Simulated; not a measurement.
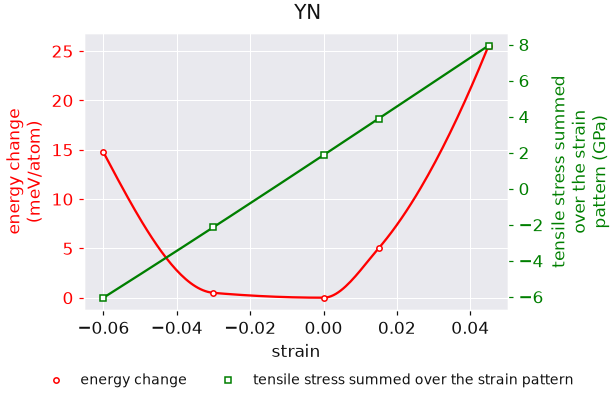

The plot gives the computed energy change and tensile stress summed over the strain pattern against strain for YN, space group F-43m (No. 216).

Cell as given: a = 3.745 Å, b = 3.745 Å, c = 3.745 Å, α = 60.00°, β = 60.00°, γ = 60.00°; 2 atoms.

Method: homogeneous strain of a crystal along one Voigt pattern with engineering shear, fractional coordinates fixed, by plane-wave density functional theory with PAW datasets, free energies less that of the undisturbed cell; scalar-relativistic. Level: r2SCAN, no spin polarisation.

wave cutoff 500 eV; k mesh 10×10×10; occupations Gaussian; smearing width 0.05 eV; k shift (0, 0, 0) (mesh steps); start as given; strain pattern (0, 0, 1, 0, 0, 0) (xx yy zz yz xz xy with engineering shear).

The numbers behind the figure:

| strain | energy change (meV/atom) | tensile stress summed over the strain pattern (GPa) |
| --- | --- | --- |
| −0.060 | 14.74 | −6.0 |
| −0.030 | 0.49 | −2.1 |
| 0.000 | 0.00 | 1.9 |
| 0.015 | 5.00 | 3.9 |
| 0.045 | 25.56 | 7.9 |

Keep in mind: reference crystal is not relaxed.

Time and hardware: 5 of the runs behind this (r2SCAN single point; inputs of 2 atoms) needed 2.1 to 4.5 s of wall time each (median 4.2 s), on one thread (processor not recorded). Launch command: `dft run input.yaml --threads 1 --pin off --max-ram 1228MiB --backend cpu --events-out ev --progress --plain --runs-dir out`. The program was a development build.
